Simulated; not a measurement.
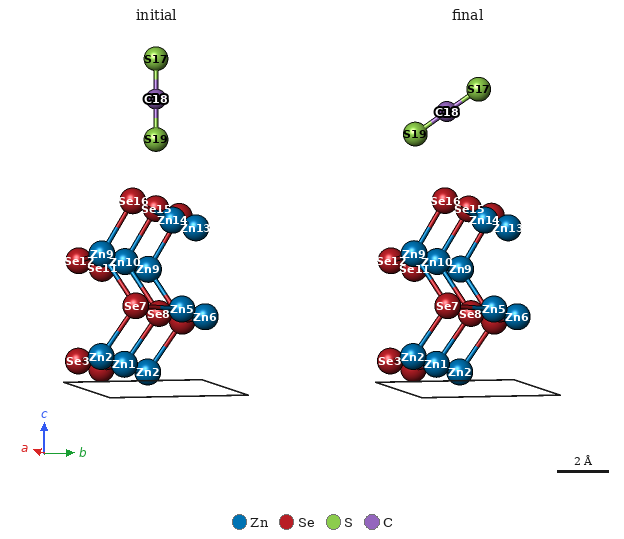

The structure of a slab of composition Zn8CSe8S2 (cut from the F-43m phase) before (left) and after (right) a constrained relaxation, at one scale.

Style: ball-and-stick. Shown: the cell of the calculation, outlined in the plane, without the vacuum (origin shifted), from a free direction.

Case: 1 CS2 a cell, upright, over a top Se site. The slab is the (1 1 0) face of ZnSe with CS2 on it. 8 atoms are held fixed.

Theory: DFT PBE+D3(BJ), scalar-relativistic, plane waves, PAW.

Input
```yaml
crystal:
  lattice:
    - [7.9972835124, 0.0, 0.0]
    - [0.0, 5.6549334027, 0.0]
    - [0.0, 0.0, 27.2207626343]
  atoms:
    - { symbol: Zn, position: [0.25, 0.5, 0.2938933088] }
    - { symbol: Zn, position: [0.75, 0.5, 0.2938933088] }
    - { symbol: Se, position: [0.5, 0.25, 0.2938933088] }
    - { symbol: Se, position: [0.0, 0.25, 0.2938933088] }
    - { symbol: Zn, position: [0.5, 0.0, 0.3673416874] }
    - { symbol: Zn, position: [0.0, 0.0, 0.3673416874] }
    - { symbol: Se, position: [0.75, 0.75, 0.3673416874] }
    - { symbol: Se, position: [0.25, 0.75, 0.3673416874] }
    - { symbol: Zn, position: [0.75, 0.5049888937, 0.4444726451] }
    - { symbol: Zn, position: [0.25, 0.5049888937, 0.4444726451] }
    - { symbol: Se, position: [0.0, 0.2536586362, 0.4410243957] }
    - { symbol: Se, position: [0.5, 0.2536586362, 0.4410243957] }
    - { symbol: Zn, position: [0.0, -0.0679506512, 0.4979950315] }
    - { symbol: Zn, position: [0.5, -0.0679506512, 0.4979950315] }
    - { symbol: Se, position: [0.25, 0.7281469321, 0.5213378185] }
    - { symbol: Se, position: [0.75, 0.7281469321, 0.5213378185] }
    - { symbol: S, position: [0.25, 0.7281469321, 0.7411259295] }
    - { symbol: C, position: [0.25, 0.7281469321, 0.6819284698] }
    - { symbol: S, position: [0.25, 0.7281469321, 0.6227310101] }
basis:
  ecutwfc: 420
kpoints:
  mp_grid: { grid: [2, 3, 1] }
hamiltonian:
  xc: pbe
  dispersion: d3bj
scf:
  occupations: { method: gaussian, width: 0.05 }
output:
  forces: true
  eigenvalues: true
relax:
  adjacent_minimum: "off"
  f_tol: 0.04
  max_steps: 100
  constraints: [{ sites: [0, 1, 2, 3, 4, 5, 6, 7] }]
efield:
  axis: 3
  dipole_correction: true
  ramp_width: 0.04
```

Run as
```bash
dft run input.yaml --threads 4 --pin off --max-ram 10240MiB --backend cpu --events-out ev --progress --plain --runs-dir out
```

Question: Summarise the run.

Answer: Over 23 accepted moves (26 points after the start) the energy falls by 0.501 eV per cell of the calculation. The largest force component left free by the constraints goes from 2.7 to 0.037 eV/Å. The line search rejected the trial step at point 6 of the run, counted from 0. 2 steps only repeated the SCF at the same geometry. The forces were under the threshold at step 5 (counted from 0), but the run went on from there. S19 moves most: 2.17 Å within the plane. Largest moves by element: S 2.17 Å, C 0.99 Å, Se 0.03 Å, Zn 0.02 Å. The cell stays as it was. Some distances before and after: Se15–S19 2.760 → 3.733 Å, C18–S19 1.611 → 1.561 Å, Zn5–Se12 2.466 → 2.471 Å.

Limits of the set-up: the periodic images lie only 5.7 Å apart, so the values are limited by the cell's size.

The PBE+D3(BJ) relaxation behind this (19 atoms in its input) took 13 min of wall time on 4 threads of Arm Neoverse V2, with a peak memory of 2.8 GiB. The host was shared with other jobs. The program was a development build.
